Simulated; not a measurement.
```
CELL_PARAMETERS angstrom
0.06384 -2.70969 1.91327
-2.36236 1.42659 1.93624
-2.48416 -1.42320 -2.08585
ATOMIC_POSITIONS crystal
Li 0.51655 0.49979 0.49653
Pb 0.98345 0.00021 0.00347
```

Space group P1; changed on purpose from its base cell (all atoms moved at random, cell strained at random); computed pressure about 6 GPa in this cell; computed without spin polarisation.

These are results of DFT PBE, scalar-relativistic, plane waves, PAW, not measurements.

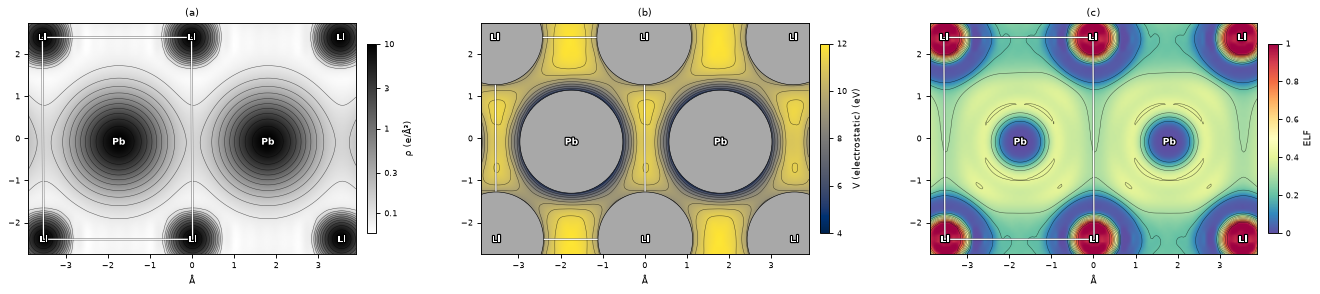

LiPb. (a) valence pseudo-density; (b) electrostatic potential (local pseudopotential plus Hartree) felt by an electron; (c) ELF on the (110) plane of the conventional cell. Grey discs cover the atomic cores in the potential map.

Q: Read the bonding off the picture.

A:
- Atoms in the plane: Li and Pb.
- Li–Pb (2.91 Å): the density is about 0.17 e/Å³ at the midpoint; the ELF is about 0.40 at the midpoint.
- Li–Pb (3.02 Å): ρ at the midpoint is about 0.15 e/Å³; the ELF is about 0.40 at the midpoint.
- Li–Pb (3.07 Å): ρ is about 0.14 e/Å³ halfway; the ELF is about 0.35 at the midpoint.
- Between the atoms the lowest density in this plane is 0.06 e/Å³.
- The features right at Li lie inside the PAW spheres, where the map follows smoothed inner orbitals and isn't to be read closely.
- Outside the cores the potential energy rises away from the atoms and is highest about 1.8 Å from the nearest atoms; its zero is arbitrary.

Q: Does the calculation give a band gap?

A: It has no gap at the Fermi level in this calculation.

The PBE single point behind this (2 atoms in its input) took 48 s of wall time on one thread (processor not recorded). Command: `dft run input.yaml --threads 1 --pin off --max-ram 1331MiB --backend cpu --events-out ev --progress --plain --runs-dir out`. The program was a development build.
